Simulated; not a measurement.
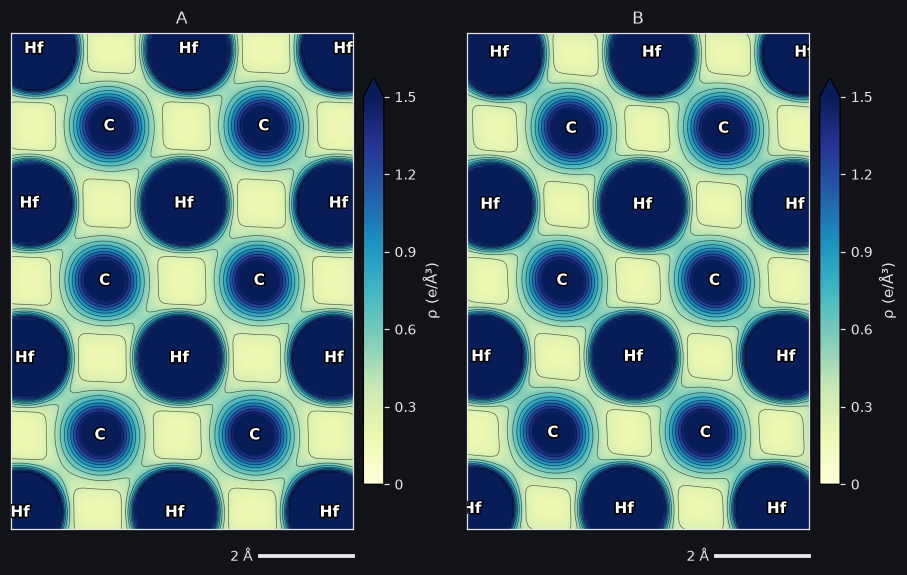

HfC. The valence electron density of two cells that differ in size and shape, on the (101) plane of each (indices in the axes of the calculation cell), at one length scale and on one colour scale: A has 12.9 Å³ an atom and B 12.2.

Space group I4/mmm.

All numbers below come from an electronic-structure code, DFT PBE, scalar-relativistic, plane waves, PAW.

Core electrons are frozen (PAW), and the valence fields are smoothed inside the atomic spheres.

What does the compression do to the bonding and the properties?

Answer. From the larger cell to the smaller, the shortest Hf–C contact goes from 2.33 to 2.26 Å, and the density at its midpoint from 0.5 to 0.58 e/Å³; the pressure goes from −6 to 10 GPa.

Timing: of two timed runs behind this (PBE single point; inputs of 2 atoms), the shorter needed 13 s of wall time and the longer 15 s, on one thread of Arm Neoverse V2. The hosts were shared, and the program was a development build.
